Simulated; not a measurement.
## Geometry relaxation, with input and output: Rh (part 3 of 3)

Rh (slab, 27 atoms in the cell); DFT PBE, scalar-relativistic, plane waves, PAW, no spin polarisation; cutoff 420 eV, 2×12×1 k-mesh, Gaussian smearing of 0.1 eV. The structure derives from an entry of the Crystallography Open Database. The input holds or restrains some coordinates. It belongs to a series of runs on one base structure; here: stripe over 3 of 6 cells, two steps.

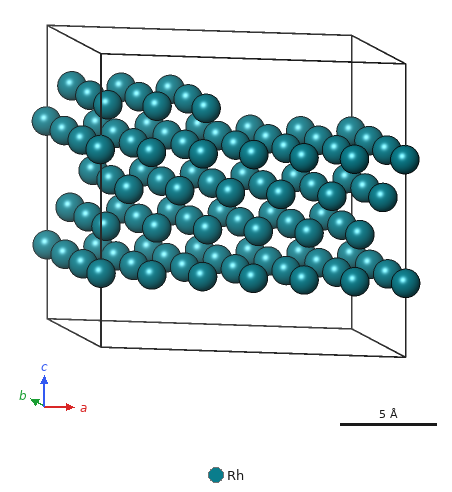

Fig. 1: The geometry at step 3 of the log (spheres-only view of the 1 × 3 repeat of the cell, with the vacuum cut short, seen slightly off an axis).

Output, continued:
```
--- Relaxed structure (4 steps of the walk, 4 accepted, 0 SCFs on fresh bases) ---
  F+E_penalty+E_count = -172867.40427407 eV   max|allowed force component| = 1.322e-2 eV/Å
  atoms:
    - { symbol: Rh, position: [0.0, 0.0, 0.0719598564] }
    - { symbol: Rh, position: [0.05555555560000001, 0.6666666668, 0.17804014360000003] }
    - { symbol: Rh, position: [0.11151917766427191, 0.33455753299281565, 0.2826435009146163] }
    - { symbol: Rh, position: [0.1666666667, 9.99999918262886e-11, 0.0719598564] }
    - { symbol: Rh, position: [0.22222222220000004, 0.6666666666, 0.17804014360000003] }
    - { symbol: Rh, position: [0.2777145336994312, 0.3331436010982936, 0.28370889450262576] }
    - { symbol: Rh, position: [0.3333333333, -1.0000002472178563e-10, 0.0719598564] }
    - { symbol: Rh, position: [0.38888888890000006, 0.6666666667, 0.17804014360000003] }
    - { symbol: Rh, position: [0.44413076815727154, 0.3323923044718144, 0.2829512520017033] }
    - { symbol: Rh, position: [0.5, -1.6155871338926322e-27, 0.0719598564] }
    - { symbol: Rh, position: [0.5555555556, 0.6666666668000001, 0.17804014360000003] }
    - { symbol: Rh, position: [0.6098750788722712, 0.32962523661681314, 0.2826166078996699] }
    - { symbol: Rh, position: [0.6666666667, 9.999999182628862e-11, 0.0719598564] }
    - { symbol: Rh, position: [0.7222222222, 0.6666666665999996, 0.17804014360000003] }
    - { symbol: Rh, position: [0.7777517116979741, 0.3332551350939222, 0.28237354200147907] }
    - { symbol: Rh, position: [0.8333333333, -1.0000002472178563e-10, 0.0719598564] }
    - { symbol: Rh, position: [0.8888888889000001, 0.6666666666999996, 0.17804014360000003] }
    - { symbol: Rh, position: [0.945225588949512, 0.33567676684853553, 0.28340614627254984] }
    - { symbol: Rh, position: [-0.0033304900061445555, -0.009991470018433667, 0.3908324322859252] }
    - { symbol: Rh, position: [0.16514310583304795, -0.004570682500856123, 0.3875303967345654] }
    - { symbol: Rh, position: [0.33579633154275706, 0.007388994628271448, 0.387724403063035] }
    - { symbol: Rh, position: [0.5019270486802646, 0.005781146040793359, 0.39052235363237386] }
    - { symbol: Rh, position: [0.6661934772101804, -0.0014195683694588487, 0.3865528859950351] }
    - { symbol: Rh, position: [0.8319193082170248, -0.004242075348925588, 0.38718244111747924] }
    - { symbol: Rh, position: [0.06291701742447352, 0.6887510522734206, 0.4907244797139292] }
    - { symbol: Rh, position: [0.2234465009521615, 0.6703395028564845, 0.49145164384768597] }
    - { symbol: Rh, position: [0.3830278055514748, 0.6490834166544243, 0.49058404630924557] }
--- Löwdin populations: 27 sites ---
  site symbol       q [e]
     0     Rh     16.9358
     1     Rh     16.8728
     2     Rh     16.8819
     3     Rh     16.9289
     4     Rh     16.8694
     5     Rh     16.8985
     6     Rh     16.9357
     7     Rh     16.8671
     8     Rh     16.8700
     9     Rh     16.9359
    10     Rh     16.8698
    11     Rh     16.8722
    12     Rh     16.9409
    13     Rh     16.8696
    14     Rh     16.8599
    15     Rh     16.9301
    16     Rh     16.8688
    17     Rh     16.8869
    18     Rh     16.9306
    19     Rh     16.8714
    20     Rh     16.8834
    21     Rh     16.9390
    22     Rh     16.9267
    23     Rh     16.9210
    24     Rh     16.9316
    25     Rh     16.9038
    26     Rh     16.9430
  spilling = 0.005785 (of n_electrons = 459.000000)
```

File populations.tsv:
```
# site	symbol	l	j	q
# orbitals = lowdin
# n_electrons = 459.000000
# spilling = 0.005785
0	Rh	0_4S	-	1.991101
0	Rh	0_5S	-	0.780134
0	Rh	1_4P	-	5.993338
0	Rh	2_4D	-	8.171184
1	Rh	0_4S	-	1.987983
1	Rh	0_5S	-	0.769471
1	Rh	1_4P	-	5.994626
1	Rh	2_4D	-	8.120671
2	Rh	0_4S	-	1.987777
2	Rh	0_5S	-	0.772587
2	Rh	1_4P	-	5.994407
2	Rh	2_4D	-	8.127082
3	Rh	0_4S	-	1.991104
3	Rh	0_5S	-	0.770752
3	Rh	1_4P	-	5.993347
3	Rh	2_4D	-	8.173668
4	Rh	0_4S	-	1.988027
4	Rh	0_5S	-	0.767731
4	Rh	1_4P	-	5.994672
4	Rh	2_4D	-	8.118946
5	Rh	0_4S	-	1.987757
5	Rh	0_5S	-	0.781844
5	Rh	1_4P	-	5.994273
5	Rh	2_4D	-	8.134627
6	Rh	0_4S	-	1.991102
6	Rh	0_5S	-	0.777049
6	Rh	1_4P	-	5.993254
6	Rh	2_4D	-	8.174343
7	Rh	0_4S	-	1.988001
7	Rh	0_5S	-	0.766593
7	Rh	1_4P	-	5.994658
7	Rh	2_4D	-	8.117844
8	Rh	0_4S	-	1.987846
8	Rh	0_5S	-	0.765582
8	Rh	1_4P	-	5.994539
8	Rh	2_4D	-	8.122036
9	Rh	0_4S	-	1.991104
9	Rh	0_5S	-	0.774413
9	Rh	1_4P	-	5.993255
9	Rh	2_4D	-	8.177139
10	Rh	0_4S	-	1.987947
10	Rh	0_5S	-	0.767934
10	Rh	1_4P	-	5.994587
10	Rh	2_4D	-	8.119372
11	Rh	0_4S	-	1.987789
11	Rh	0_5S	-	0.769959
11	Rh	1_4P	-	5.994512
11	Rh	2_4D	-	8.119935
12	Rh	0_4S	-	1.991106
12	Rh	0_5S	-	0.779378
12	Rh	1_4P	-	5.993285
12	Rh	2_4D	-	8.177109
13	Rh	0_4S	-	1.987963
13	Rh	0_5S	-	0.768964
13	Rh	1_4P	-	5.994604
13	Rh	2_4D	-	8.118020
14	Rh	0_4S	-	1.987810
14	Rh	0_5S	-	0.764748
14	Rh	1_4P	-	5.994649
14	Rh	2_4D	-	8.112653
15	Rh	0_4S	-	1.991089
15	Rh	0_5S	-	0.775377
15	Rh	1_4P	-	5.993345
15	Rh	2_4D	-	8.170272
16	Rh	0_4S	-	1.988031
16	Rh	0_5S	-	0.766840
16	Rh	1_4P	-	5.994638
16	Rh	2_4D	-	8.119332
17	Rh	0_4S	-	1.988001
17	Rh	0_5S	-	0.774796
17	Rh	1_4P	-	5.994513
17	Rh	2_4D	-	8.129616
18	Rh	0_4S	-	1.988776
18	Rh	0_5S	-	0.795558
18	Rh	1_4P	-	5.994234
18	Rh	2_4D	-	8.152060
19	Rh	0_4S	-	1.987955
19	Rh	0_5S	-	0.763478
19	Rh	1_4P	-	5.994682
19	Rh	2_4D	-	8.125287
20	Rh	0_4S	-	1.987746
20	Rh	0_5S	-	0.773430
20	Rh	1_4P	-	5.994529
20	Rh	2_4D	-	8.127690
21	Rh	0_4S	-	1.989761
21	Rh	0_5S	-	0.789199
21	Rh	1_4P	-	5.993889
21	Rh	2_4D	-	8.166136
22	Rh	0_4S	-	1.990638
22	Rh	0_5S	-	0.777409
22	Rh	1_4P	-	5.993022
22	Rh	2_4D	-	8.165593
23	Rh	0_4S	-	1.990750
23	Rh	0_5S	-	0.774642
23	Rh	1_4P	-	5.993225
23	Rh	2_4D	-	8.162412
24	Rh	0_4S	-	1.992409
24	Rh	0_5S	-	0.741709
24	Rh	1_4P	-	5.991395
24	Rh	2_4D	-	8.206088
25	Rh	0_4S	-	1.990211
25	Rh	0_5S	-	0.765576
25	Rh	1_4P	-	5.993486
25	Rh	2_4D	-	8.154488
26	Rh	0_4S	-	1.992430
26	Rh	0_5S	-	0.737824
26	Rh	1_4P	-	5.991331
26	Rh	2_4D	-	8.221386
```

Trajectory as extended XYZ (Å, eV, eV/Å), 4 frames, from step=1 to step=4:
```
27
Lattice="16.2492 0.0000 0.0000 -1.3541 2.3454 0.0000 0.0000 0.0000 20.8450" Properties=species:S:1:pos:R:3:forces:R:3 step=1 energy=-172867.20008
Rh    0.0000    0.0000    1.5000    0.0040   0.0023   0.3034
Rh    0.0000    1.5636    3.7112   -0.0916  -0.0529  -0.1399
Rh    1.3541    0.7818    5.9225    0.0970   0.0560  -0.0998
Rh    2.7082    0.0000    1.5000   -0.0183  -0.0106   0.3256
Rh    2.7082    1.5636    3.7112   -0.0202  -0.0117  -0.2178
Rh    4.0623    0.7818    5.9225   -0.0285  -0.0165   0.1548
Rh    5.4164    0.0000    1.5000   -0.0069  -0.0040   0.3492
Rh    5.4164    1.5636    3.7112    0.0162   0.0093  -0.1060
Rh    6.7705    0.7818    5.9225   -0.0598  -0.0346  -0.1036
Rh    8.1246    0.0000    1.5000    0.0241   0.0139   0.2819
Rh    8.1246    1.5636    3.7112    0.0666   0.0384  -0.0346
Rh    9.4787    0.7818    5.9225   -0.1227  -0.0708   0.0669
Rh   10.8328    0.0000    1.5000    0.0053   0.0030   0.2804
Rh   10.8328    1.5636    3.7112    0.0412   0.0238  -0.0350
Rh   12.1869    0.7818    5.9225    0.0018   0.0010  -0.0237
Rh   13.5410    0.0000    1.5000    0.0140   0.0081   0.2687
Rh   13.5410    1.5636    3.7112   -0.0251  -0.0145  -0.1612
Rh   14.8951    0.7818    5.9225    0.0840   0.0485   0.0385
Rh    0.0000    0.0000    8.1337   -0.2183  -0.1260   0.4192
Rh    2.7082    0.0000    8.1337   -0.1916  -0.1106   0.2185
Rh    5.4164    0.0000    8.1337    0.2835   0.1637   0.3060
Rh    8.1246    0.0000    8.1337    0.0842   0.0486   0.2475
Rh   10.8328    0.0000    8.1337   -0.0176  -0.0102  -0.3429
Rh   13.5410    0.0000    8.1337   -0.0142  -0.0082  -0.2417
Rh    0.0000    1.5636   10.3450    0.6208   0.3584  -0.7934
Rh    2.7082    1.5636   10.3450    0.0292   0.0168  -0.2591
Rh    5.4164    1.5636   10.3450   -0.5569  -0.3215  -0.7015
27
Lattice="16.2492 0.0000 0.0000 -1.3541 2.3454 0.0000 0.0000 0.0000 20.8450" Properties=species:S:1:pos:R:3:forces:R:3 step=2 energy=-172867.37884
Rh    0.0000    0.0000    1.5000    0.0227   0.0131   0.2845
Rh    0.0000    1.5636    3.7112   -0.1235  -0.0713  -0.2273
Rh    1.3597    0.7850    5.9061    0.0246   0.0142  -0.1275
Rh    2.7082    0.0000    1.5000   -0.0207  -0.0119   0.2986
Rh    2.7082    1.5636    3.7112    0.0147   0.0085  -0.2823
Rh    4.0608    0.7809    5.9251    0.0138   0.0080  -0.0817
Rh    5.4164    0.0000    1.5000   -0.0180  -0.0104   0.3642
Rh    5.4164    1.5636    3.7112    0.0117   0.0068  -0.2044
Rh    6.7646    0.7784    5.9101   -0.0213  -0.0123  -0.0933
Rh    8.1246    0.0000    1.5000    0.0376   0.0217   0.2673
Rh    8.1246    1.5636    3.7112    0.0378   0.0219  -0.1570
Rh    9.4603    0.7712    5.9067    0.0251   0.0145  -0.1585
Rh   10.8328    0.0000    1.5000   -0.0014  -0.0008   0.2437
Rh   10.8328    1.5636    3.7112   -0.0054  -0.0031  -0.1557
Rh   12.1846    0.7804    5.8925    0.0219   0.0127  -0.0600
Rh   13.5410    0.0000    1.5000    0.0028   0.0016   0.2781
Rh   13.5410    1.5636    3.7112    0.0306   0.0177  -0.2491
Rh   14.9053    0.7877    5.9163   -0.0192  -0.0111  -0.1169
Rh   -0.0308   -0.0178    8.1396   -0.0795  -0.0459  -0.0035
Rh    2.7002   -0.0046    8.0969    0.0060   0.0034  -0.3223
Rh    5.4375    0.0122    8.1029    0.0666   0.0384  -0.3293
Rh    8.1414    0.0097    8.1421    0.0622   0.0359   0.0258
Rh   10.8314   -0.0008    8.0607   -0.0412  -0.0238   0.0595
Rh   13.5270   -0.0081    8.0749    0.0136   0.0079   0.0062
Rh    0.1103    1.6273   10.1975   -0.2971  -0.1715   0.3967
Rh    2.7207    1.5708   10.2583    0.0749   0.0432   0.0304
Rh    5.3307    1.5141   10.2106    0.1606   0.0927   0.3101
27
Lattice="16.2492 0.0000 0.0000 -1.3541 2.3454 0.0000 0.0000 0.0000 20.8450" Properties=species:S:1:pos:R:3:forces:R:3 step=3 energy=-172867.40356
Rh    0.0000    0.0000    1.5000    0.0215   0.0124   0.2718
Rh    0.0000    1.5636    3.7112   -0.1383  -0.0798  -0.3189
Rh    1.3579    0.7840    5.8908    0.0181   0.0104  -0.0014
Rh    2.7082    0.0000    1.5000   -0.0237  -0.0137   0.2866
Rh    2.7082    1.5636    3.7112    0.0069   0.0040  -0.3646
Rh    4.0617    0.7814    5.9109   -0.0011  -0.0007   0.0352
Rh    5.4164    0.0000    1.5000   -0.0201  -0.0116   0.3599
Rh    5.4164    1.5636    3.7112    0.0236   0.0136  -0.2732
Rh    6.7677    0.7802    5.8977   -0.0141  -0.0081  -0.0099
Rh    8.1246    0.0000    1.5000    0.0383   0.0221   0.2547
Rh    8.1246    1.5636    3.7112    0.0470   0.0271  -0.2372
Rh    9.4644    0.7735    5.8929    0.0005   0.0003  -0.0382
Rh   10.8328    0.0000    1.5000    0.0016   0.0009   0.2340
Rh   10.8328    1.5636    3.7112    0.0092   0.0053  -0.2205
Rh   12.1862    0.7814    5.8850    0.0073   0.0042  -0.0033
Rh   13.5410    0.0000    1.5000    0.0035   0.0020   0.2683
Rh   13.5410    1.5636    3.7112    0.0301   0.0174  -0.3082
Rh   14.9037    0.7867    5.9071    0.0007   0.0004  -0.0244
Rh   -0.0398   -0.0230    8.1399   -0.0056  -0.0032   0.0308
Rh    2.6907   -0.0101    8.0767   -0.0009  -0.0005  -0.0298
Rh    5.4459    0.0170    8.0818    0.0080   0.0046  -0.0436
Rh    8.1487    0.0139    8.1351    0.0072   0.0041   0.0297
Rh   10.8303   -0.0015    8.0561   -0.0323  -0.0186   0.0193
Rh   13.5237   -0.0100    8.0686    0.0183   0.0106   0.0102
Rh    0.0886    1.6147   10.2216    0.0015   0.0008   0.0277
Rh    2.7228    1.5720   10.2413    0.0160   0.0092   0.0143
Rh    5.3480    1.5241   10.2210   -0.0231  -0.0133   0.0302
27
Lattice="16.2492 0.0000 0.0000 -1.3541 2.3454 0.0000 0.0000 0.0000 20.8450" Properties=species:S:1:pos:R:3:forces:R:3 step=4 energy=-172867.40427
Rh    0.0000    0.0000    1.5000    0.0220   0.0127   0.2735
Rh    0.0000    1.5636    3.7112   -0.1353  -0.0781  -0.3102
Rh    1.3591    0.7847    5.8917    0.0006   0.0003   0.0024
Rh    2.7082    0.0000    1.5000   -0.0240  -0.0138   0.2871
Rh    2.7082    1.5636    3.7112    0.0094   0.0054  -0.3541
Rh    4.0615    0.7813    5.9139   -0.0003  -0.0001   0.0132
Rh    5.4164    0.0000    1.5000   -0.0208  -0.0120   0.3629
Rh    5.4164    1.5636    3.7112    0.0194   0.0112  -0.2661
Rh    6.7667    0.7796    5.8981   -0.0004  -0.0003   0.0008
Rh    8.1246    0.0000    1.5000    0.0390   0.0225   0.2542
Rh    8.1246    1.5636    3.7112    0.0411   0.0237  -0.2390
Rh    9.4636    0.7731    5.8911    0.0052   0.0030  -0.0068
Rh   10.8328    0.0000    1.5000    0.0012   0.0007   0.2336
Rh   10.8328    1.5636    3.7112    0.0117   0.0067  -0.2153
Rh   12.1866    0.7816    5.8861    0.0020   0.0012   0.0078
Rh   13.5410    0.0000    1.5000    0.0024   0.0014   0.2706
Rh   13.5410    1.5636    3.7112    0.0337   0.0195  -0.3002
Rh   14.9046    0.7873    5.9076   -0.0042  -0.0024  -0.0023
Rh   -0.0406   -0.0234    8.1469   -0.0034  -0.0019   0.0045
Rh    2.6896   -0.0107    8.0781   -0.0030  -0.0017  -0.0075
Rh    5.4464    0.0173    8.0821    0.0012   0.0007  -0.0110
Rh    8.1481    0.0136    8.1404    0.0092   0.0053   0.0051
Rh   10.8270   -0.0033    8.0577   -0.0129  -0.0075  -0.0017
Rh   13.5238   -0.0099    8.0708    0.0076   0.0044  -0.0043
Rh    0.0897    1.6154   10.2291    0.0052   0.0030  -0.0028
Rh    2.7231    1.5722   10.2443    0.0036   0.0021   0.0027
Rh    5.3450    1.5223   10.2262   -0.0102  -0.0059   0.0030
```

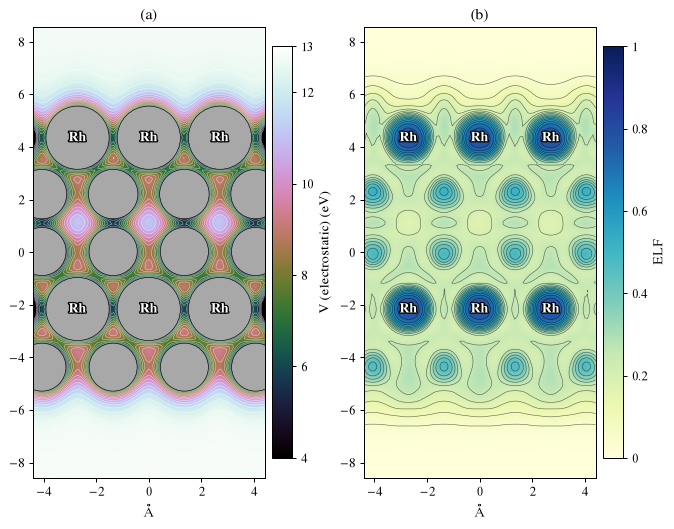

Fig. 2: (a) electrostatic potential (local pseudopotential plus Hartree) felt by an electron; (b) electron localisation function on the (100) plane of the calculation cell, a cut from vacuum to vacuum. Grey discs, where drawn, cover atomic cores. The section cuts through Rh sites. Rh–Rh (2.71 Å): the ELF is about 0.25 at the midpoint (no shared electron pair). The strong features right at Rh lie inside the PAW spheres (semicore, d or f shells) and say nothing about bonding. The plotted fields are those of the smooth pseudo-waves, so they aren't physical inside the PAW spheres.

This output came from the following input.

Input file:
```yaml
crystal:
  lattice:
    - [16.2492207382, 0.0, 0.0]
    - [-1.3541017282, 2.3453729918, 0.0]
    - [0.0, 0.0, 20.8449554503]
  atoms:
    - { symbol: Rh, position: [0.0, 0.0, 0.0719598564] }
    - { symbol: Rh, position: [0.0555555556, 0.6666666667, 0.1780401436] }
    - { symbol: Rh, position: [0.1111111111, 0.3333333333, 0.2841204309] }
    - { symbol: Rh, position: [0.1666666667, 0.0, 0.0719598564] }
    - { symbol: Rh, position: [0.2222222222, 0.6666666667, 0.1780401436] }
    - { symbol: Rh, position: [0.2777777778, 0.3333333333, 0.2841204309] }
    - { symbol: Rh, position: [0.3333333333, 0.0, 0.0719598564] }
    - { symbol: Rh, position: [0.3888888889, 0.6666666667, 0.1780401436] }
    - { symbol: Rh, position: [0.4444444444, 0.3333333333, 0.2841204309] }
    - { symbol: Rh, position: [0.5, 0.0, 0.0719598564] }
    - { symbol: Rh, position: [0.5555555556, 0.6666666667, 0.1780401436] }
    - { symbol: Rh, position: [0.6111111111, 0.3333333333, 0.2841204309] }
    - { symbol: Rh, position: [0.6666666667, 0.0, 0.0719598564] }
    - { symbol: Rh, position: [0.7222222222, 0.6666666667, 0.1780401436] }
    - { symbol: Rh, position: [0.7777777778, 0.3333333333, 0.2841204309] }
    - { symbol: Rh, position: [0.8333333333, 0.0, 0.0719598564] }
    - { symbol: Rh, position: [0.8888888889, 0.6666666667, 0.1780401436] }
    - { symbol: Rh, position: [0.9444444444, 0.3333333333, 0.2841204309] }
    - { symbol: Rh, position: [0.0, 0.0, 0.3902007182] }
    - { symbol: Rh, position: [0.1666666667, 0.0, 0.3902007182] }
    - { symbol: Rh, position: [0.3333333333, 0.0, 0.3902007182] }
    - { symbol: Rh, position: [0.5, 0.0, 0.3902007182] }
    - { symbol: Rh, position: [0.6666666667, 0.0, 0.3902007182] }
    - { symbol: Rh, position: [0.8333333333, 0.0, 0.3902007182] }
    - { symbol: Rh, position: [0.0555555556, 0.6666666667, 0.4962810055] }
    - { symbol: Rh, position: [0.2222222222, 0.6666666667, 0.4962810055] }
    - { symbol: Rh, position: [0.3888888889, 0.6666666667, 0.4962810055] }
basis:
  ecutwfc: 420
kpoints:
  mp_grid: { grid: [2, 12, 1] }
hamiltonian:
  xc: pbe
scf:
  occupations: { method: gaussian, width: 0.1 }
output:
  forces: true
  eigenvalues: true
  populations: true
  write_density: true
  write_potential: true
  elf: true
  volumetric_format: npy
relax:
  adjacent_minimum: "off"
  f_tol: 0.02
  max_steps: 45
  constraints: [{ sites: [0, 1, 3, 4, 6, 7, 9, 10, 12, 13, 15, 16] }]
efield:
  axis: 3
  dipole_correction: true
  ramp_width: 0.04
```

Command:
```bash
dft run input.yaml --threads 4 --pin off --max-ram 11264MiB --backend cpu --events-out ev --progress --plain --runs-dir out
```

Summary:

| quantity | value |
| --- | --- |
| outcome | converged under the restraints of the input |
| electrons treated | 459 |
| free energy | −172867.4043 eV |
| Fermi energy | 7.802 eV |
| gap on the k-point mesh | none (metallic) |
| final volume | 794.41 Å³ |
| largest force (length of the vector) at the end, held atoms and coordinates included | 0.364 eV/Å |
| hardware | 4 threads of Arm Neoverse V2, 24 GiB of memory available, shared host |
| wall time | 6.1 min (CPU time 24 min) |
| peak memory | 4.7 GiB |

Remarks:

Warnings of the run: the exchange-correlation potential is rough where the density is thin.
